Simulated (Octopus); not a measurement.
System: CsCl-type MgAu, space group Pm-3m (No. 221), 2 atoms in the cell. The cell is scaled at fixed shape and fractional positions; at the middle volume, cubic a = 3.259 Å. Method: PBEsol, pseudodojo_pbesol (PseudoDojo 0.4, PBEsol), no spin polarisation, no spin-orbit coupling, 8×8×8 k mesh, Fermi-Dirac smearing of 0.05 eV (Octopus).

It is a metal. At 17.31 Å³/atom some levels near the Fermi level are R triple above at +2.15 eV, M single below at −0.41 eV and R double below at −3.06 eV (named by k point, degeneracy and side).

Question: How does each level move against the Fermi level from 16.27 Å³/atom to 18.35 Å³/atom?

Answer: R triple above goes from +2.07 to +2.21 eV, M single below goes from −0.33 to −0.49 eV and R double below goes from −3.16 to −2.98 eV.

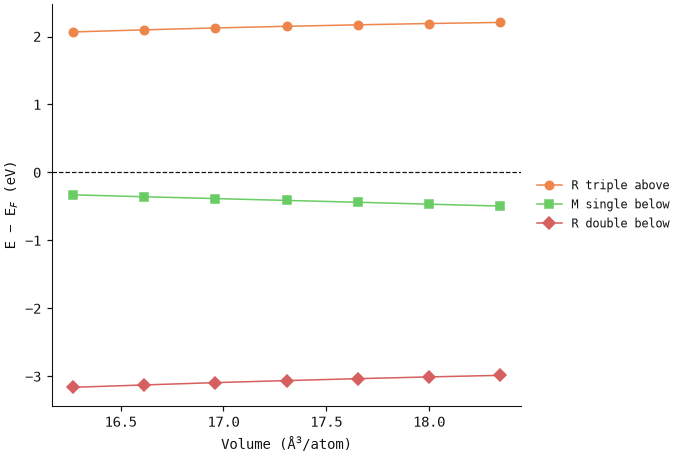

Levels at named k points against volume, from the Fermi level of each run. Each is named by its point, its degeneracy (spin aside) and its side of the Fermi level at the middle volume, where it is the nearest level on that side.

| volume | R triple above (eV) | M single below (eV) | R double below (eV) |
| --- | --- | --- | --- |
| 16.27 Å³/atom | 2.07 | −0.33 | −3.16 |
| 16.61 Å³/atom | 2.10 | −0.36 | −3.12 |
| 16.96 Å³/atom | 2.13 | −0.38 | −3.09 |
| 17.31 Å³/atom | 2.15 | −0.41 | −3.06 |
| 17.65 Å³/atom | 2.17 | −0.44 | −3.03 |
| 18.00 Å³/atom | 2.19 | −0.47 | −3.01 |
| 18.35 Å³/atom | 2.21 | −0.49 | −2.98 |

Spin-orbit coupling is left out, which matters for Au. The k mesh is thin for a metal, so its Fermi level is uncertain. The Fermi level is that of this mesh and smearing.

Run times: 7 timed runs behind this (PBEsol equation of state; inputs of 2 atoms) took 4 to 4.4 min of wall time each (median 4.2 min), on one thread of Arm Neoverse V1. Launch command: `OMP_NUM_THREADS=1 octopus > out.log`. The hosts were shared with other jobs.
